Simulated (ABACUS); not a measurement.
## A series of single points on In

System: In (I4/mmm, 1 atom in the cell).
Method: Kohn-Sham DFT of a periodic cell, PBE, PseudoDojo NC SR 0.4.1 PBE standard, no spin polarisation (ABACUS 3.10.1).

The 7 runs differ only in the geometry, by an even scaling of the cell at fixed fractional positions. The structure derives from an entry of the Crystallography Open Database.

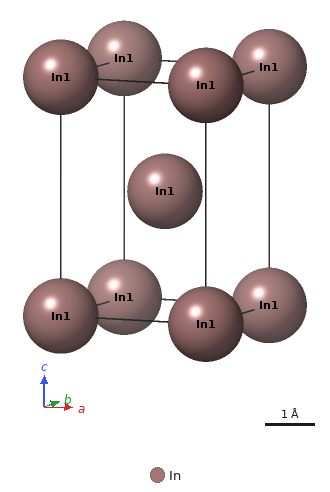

Figure 1. The structure of run 4 (spheres-only view of the cell 2 times as large as that of the calculation, set on its symmetry axes, seen slightly off an axis; atoms are numbered from 1 in the order of the input).

### Input file of run 4
```
INPUT_PARAMETERS
suffix              In
calculation         scf
basis_type          lcao
pseudo_dir          ./
orbital_dir         ./
symmetry            1
dft_functional      pbe
ecutwfc             100
pseudo_rcut         10
nspin               1
nbands              11
ks_solver           genelpa
smearing_method     fd
smearing_sigma      0.00367493
scf_thr             1e-07
scf_nmax            100
mixing_type         broyden
mixing_beta         0.7
cal_force           1
cal_stress          1
out_mul             1
```

### File STRU of run 4
```
ATOMIC_SPECIES
In 114.8180 In.upf

NUMERICAL_ORBITAL
In_confined-atom_8au_2s2p2d.orb

LATTICE_CONSTANT
1.8897261246

LATTICE_VECTORS
-1.6254700000 1.6254700000 2.4737000000
1.6254700000 -1.6254700000 2.4737000000
1.6254700000 1.6254700000 -2.4737000000

ATOMIC_POSITIONS
Direct

In
0.0
1
0.0000000000 0.0000000000 0.0000000000 1 1 1
```

### File KPT of run 4
```
K_POINTS
0
Gamma
11 11 11 0 0 0
```

Command:
```bash
OMP_NUM_THREADS=1 mpirun -np 4 abacus > log
```

Lattice vectors (Å) and fractional positions of run 4:
```
  -1.625470    1.625470    2.473700
   1.625470   -1.625470    2.473700
   1.625470    1.625470   -2.473700
In  0.000000  0.000000  0.000000
```

Run 2 differs from it as follows:
```diff
--1.6254700000 1.6254700000 2.4737000000
-1.6254700000 -1.6254700000 2.4737000000
-1.6254700000 1.6254700000 -2.4737000000
+-1.6035014962 1.6035014962 2.4402675233
+1.6035014962 -1.6035014962 2.4402675233
+1.6035014962 1.6035014962 -2.4402675233
```

### Results, with one run withheld

| run | volume per atom (Å³) | free energy per atom, from the lowest run given (meV) | pressure (GPa) |
| --- | --- | --- | --- |
| 1 | 24.575 | 60.18 | 6.19 |
| 2 | 25.098 | ? | ? |
| 3 | 25.621 | 27.62 | 3.89 |
| 4 | 26.144 | 16.52 | 2.92 |
| 5 | 26.666 | 8.41 | 2.05 |
| 6 | 27.189 | 3.08 | 1.27 |
| 7 | 27.712 | 0.00 | 0.58 |

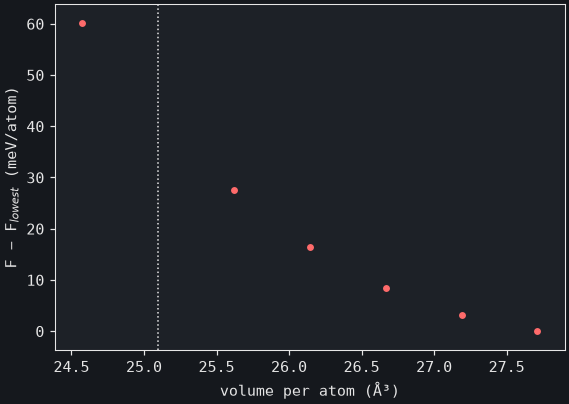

Figure 2. Free energy per atom of the runs given; the dotted line marks run 2.

Estimate the energy of run 2 from the others.

A cubic polynomial in V^(−2/3) (the Birch–Murnaghan form), fitted to the 6 runs given, misses them by at most 0.05 meV per atom. With x = V^(−2/3) − 0.11312 Å⁻², it reads F = 14.081 + 5825.3 x + 5.7955e+05 x² + 2.2446e+06 x³ (meV per atom). At run 2 it gives 42.03 meV per atom, and the run itself gives 42.00. The slope of the fit gives a pressure −dF/dV of 4.97 GPa there, and the run prints 4.97 GPa. The fit has no minimum inside this range.

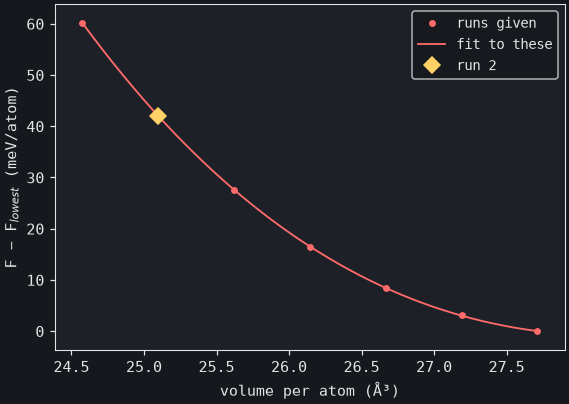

Figure 3. The fit and the withheld run.

### Some lines of the output (run 2)
```
[...]
                             Volume (A^3) = 25.0978
 E_Fermi        0.8332251651         11.3366099630
 E_Fermi        0.8274764894         11.2583952166
 E_Fermi        0.8267511852         11.2485269466
 E_Fermi        0.8262451659         11.2416422018
 E_Fermi        0.8262486609         11.2416897531
 E_Fermi        0.8262483890         11.2416860537
 E_Fermi        0.8262485737         11.2416885669
 E_KS(sigma->0) -132.8969517313      -1808.1557903766
 E_Fermi        0.8262485570         11.2416883401
 final etot is -1808.1575095 eV
 EFERMI = 11.24168834 eV
 TOTAL-PRESSURE: 49.746348 KBAR
 !FINAL_ETOT_IS -1808.1575094672118666 eV
```

Notes: Points of doubt noted for this run: home made orbitals.

Wall times: PBE equation of state (6 runs), 3.5 to 4.6 s each; PBE single point, 4 s. They ran on 4 MPI ranks of Intel Xeon at 2.6 GHz (Ice Lake). The times give a sense of scale, and aren't a controlled comparison. The hosts were shared, so the times are rough.
